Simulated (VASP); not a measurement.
# A series of single points on Sr₃SnO

System: Sr₃SnO (Pm-3m, 5 atoms in the cell).
Method: Kohn-Sham DFT of a periodic cell, PBE, VASP PAW PBE potentials, recommended, no spin polarisation (VASP 6.6.1).

The 7 runs differ only in the geometry, by an even scaling of the cell at fixed fractional positions. The structure derives from an entry of the Crystallography Open Database.

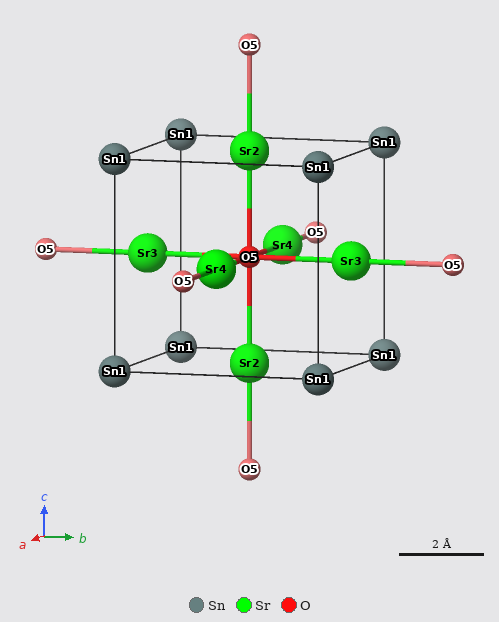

Figure 1. The structure of run 4 (ball-and-stick view of the cell of the calculation, seen slightly off an axis; neighbours outside the cell are drawn fainter; atoms are numbered from 1 in the order of the input).

**INCAR of run 4**
```
PREC = Accurate
ENCUT = 520
EDIFF = 1E-7
ISMEAR = -1
SIGMA = 0.05
LREAL = False
LASPH = True
NELM = 80
ALGO = Normal
ISIF = 2
LWAVE = False
LCHARG = False
GGA = PE
NBANDS = 33
```

**KPOINTS of run 4**
```
regular mesh
0
Gamma
  5 5 5
```

**POSCAR of run 4**
```
Sr3SnO
1.0
    5.1200000000      0.0000000000      0.0000000000
    0.0000000000      5.1200000000      0.0000000000
    0.0000000000      0.0000000000      5.1200000000
Sn Sr O
1 3 1
Direct
    0.0000000000      0.0000000000      0.0000000000
    0.5000000000      0.5000000000      0.0000000000
    0.5000000000      0.0000000000      0.5000000000
    0.0000000000      0.5000000000      0.5000000000
    0.5000000000      0.5000000000      0.5000000000
```

Command:
```bash
cat potpaw_PBE.64/Sn_d/POTCAR potpaw_PBE.64/Sr_sv/POTCAR potpaw_PBE.64/O/POTCAR > POTCAR
mpirun -np 1 vasp_std > vasp.out
```

Run 6 has the same physical settings and fractional positions; its lattice vectors (Å) are:
```
   5.187376    0.000000    0.000000
   0.000000    5.187376    0.000000
   0.000000    0.000000    5.187376
```

**Results, with one run withheld**

```tsv
run	volume per atom (Å³)	free energy per atom, from the lowest run given (meV)	pressure (GPa)
1	25.233	38.12	5.25
2	25.770	22.66	3.91
3	26.307	11.41	2.72
4	26.844	3.98	1.64
5	27.380	0.00	0.67
6	27.917	?	?
7	28.454	0.99	−0.99
```

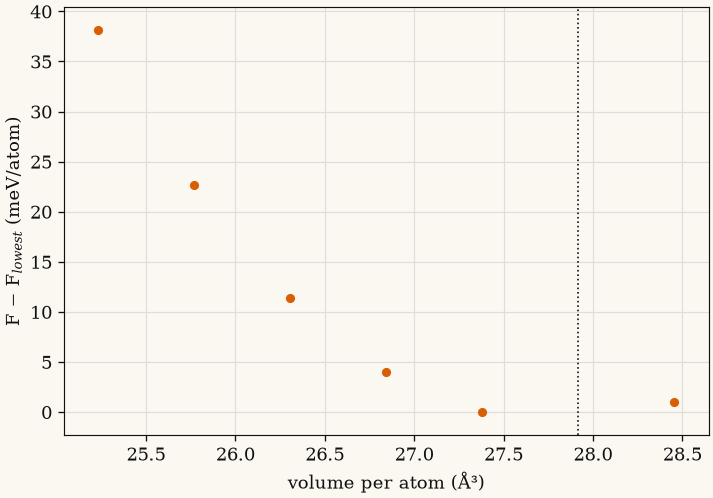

Figure 2. Free energy per atom of the runs given; the dotted line marks run 6.

Estimate the energy of run 6 from the others.

A cubic polynomial in V^(−2/3) (the Birch–Murnaghan form), fitted to the 6 runs given, misses them by at most 0.01 meV per atom. With x = V^(−2/3) − 0.11214 Å⁻², it reads F = 6.5232 + 4678.8 x + 7.3471e+05 x² + 1.011e+06 x³ (meV per atom). At run 6 it gives −0.91 meV per atom, and the run itself gives −0.90. The slope of the fit gives a pressure −dF/dV of −0.16 GPa there, and the run prints −0.21 GPa. The fit has its minimum at 27.813 Å³ per atom, where V d²F/dV² gives 44.1 GPa: the bulk modulus at this level, since symmetry fixes the shape and the positions.

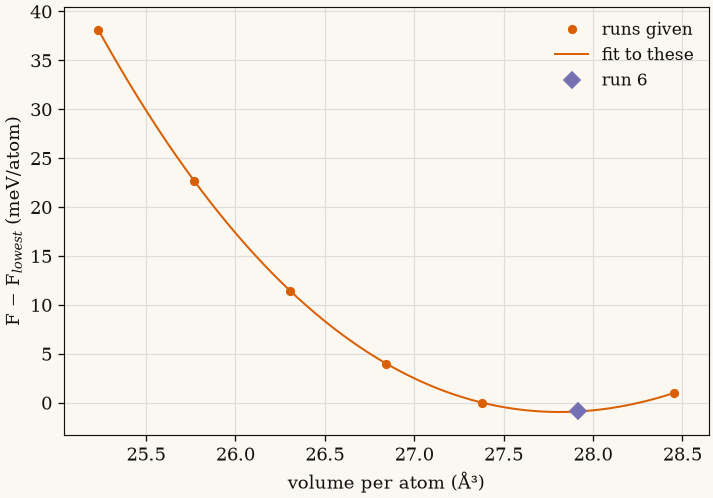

Figure 3. The fit and the withheld run.

**OSZICAR and lines of OUTCAR (run 6)**
```
N       E                     dE             d eps       ncg     rms          rms(c)
DAV:   1     0.481622452861E+03    0.48162E+03   -0.23907E+04   660   0.163E+03
DAV:   2     0.377641304649E+02   -0.44386E+03   -0.42027E+03   684   0.439E+02
DAV:   3    -0.202078641572E+02   -0.57972E+02   -0.57069E+02   930   0.143E+02
DAV:   4    -0.238678299780E+02   -0.36600E+01   -0.36284E+01   976   0.322E+01
DAV:   5    -0.240666368385E+02   -0.19881E+00   -0.19869E+00  1088   0.650E+00    0.263E+01
DAV:   6    -0.213596613020E+02    0.27070E+01   -0.16042E+01   828   0.128E+01    0.230E+01
DAV:   7    -0.212756983935E+02    0.83963E-01   -0.15035E+00   926   0.524E+00    0.123E+01
DAV:   8    -0.212482451072E+02    0.27453E-01   -0.25329E-01   837   0.298E+00    0.898E-01
DAV:   9    -0.212489659695E+02   -0.72086E-03   -0.42430E-02  1024   0.772E-01    0.347E-01
DAV:  10    -0.212501487743E+02   -0.11828E-02   -0.57563E-03   807   0.338E-01    0.153E-01
DAV:  11    -0.212502849750E+02   -0.13620E-03   -0.64612E-04  1024   0.116E-01    0.338E-02
DAV:  12    -0.212503128519E+02   -0.27877E-04   -0.86649E-05   944   0.457E-02    0.131E-02
DAV:  13    -0.212503135131E+02   -0.66120E-06   -0.56073E-06   896   0.131E-02    0.701E-03
DAV:  14    -0.212503132764E+02    0.23664E-06   -0.79479E-07   792   0.394E-03    0.200E-03
DAV:  15    -0.212503131114E+02    0.16503E-06   -0.20683E-07   648   0.253E-03    0.120E-03
DAV:  16    -0.212503130461E+02    0.65254E-07   -0.61481E-08   544   0.133E-03
   1 F= -.21250313E+02 E0= -.21249052E+02  d E =-.252239E-02
[... from OUTCAR:]
  free energy    TOTEN  =       -21.25031305 eV
  energy without entropy =      -21.24779066  energy(sigma->0) =      -21.24905185
 E-fermi :   4.2256     XC(G=0):  -9.1847     alpha+bet :-10.3775
  free  energy   TOTEN  =       -21.2503130461 eV
  energy  without entropy=      -21.2477906588  energy(sigma->0) =      -21.24905185
```

Wall-clock times with 5 atoms in the input: PBE single point, 30 s; PBE equation of state (6 runs), 33 to 38 s each. They ran on one MPI rank of AMD EPYC 9R45 (Zen 5). Each time covers all that its run computed. The hosts were shared with other jobs.
